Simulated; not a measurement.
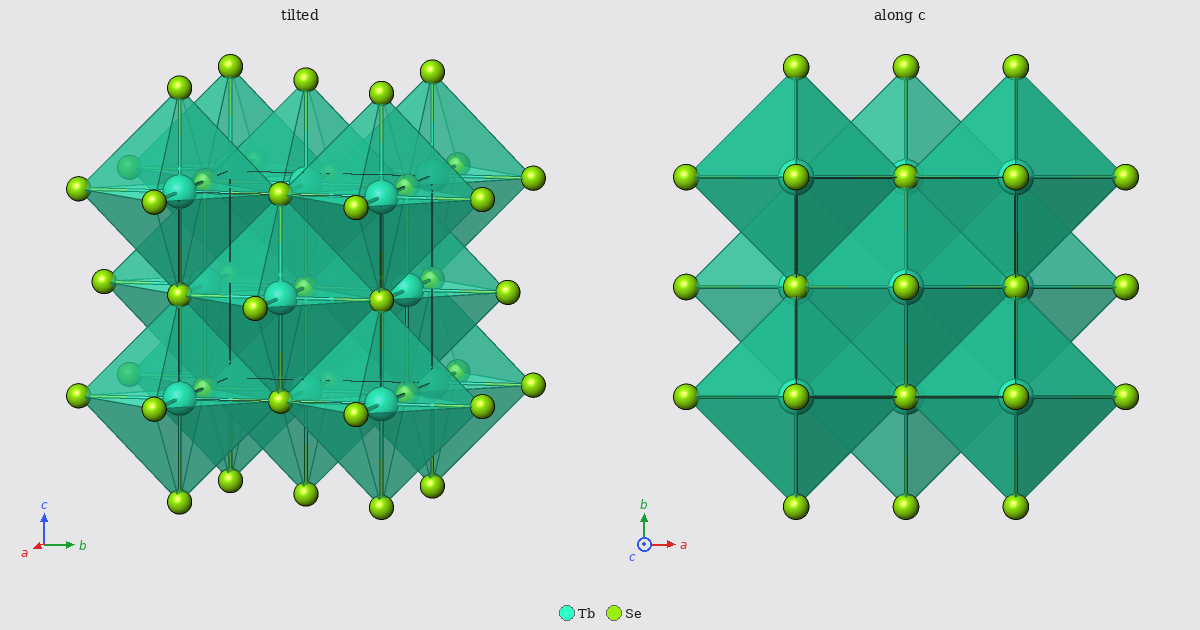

Polyhedral representation of a periodic structure, projected slightly off an axis and along the c axis. The box is the conventional unit cell; atoms on or close to its faces, edges and corners are drawn wherever they repeat. Some atoms of the next cells are drawn as well.

Describe the crystal.

The solid is TbSe. Its lattice is face-centred cubic, its space group Fm-3m (No. 225). Prototype: rock salt (NaCl type). Cell content 4 Tb, 4 Se; Z = 4. The polyhedra are TbSe6 octahedra; they share corners and edges. About every Tb there are six Se in an octahedral arrangement. Se is surrounded by six Tb in an octahedral arrangement. The bonds build a three-dimensional framework.

Starting structure: a structure as deposited in the Crystallography Open Database. The cell was then strained or its atoms displaced on purpose. It went into a calculation with the program.

At this level of theory the cell isn't at rest (compressed, at 7 GPa), so its distances can differ from those at equilibrium, the more so the softer the solid.

Time and hardware: the run behind this (2 atoms in its input) took 91 s (wall time) on one thread of Intel Xeon 6975P-C (Granite Rapids). The command was `dft run input.yaml --threads 1 --pin off --max-ram 3072MiB --backend cpu --events-out ev --progress --plain --runs-dir out`. The host was shared, and the program was a development build.
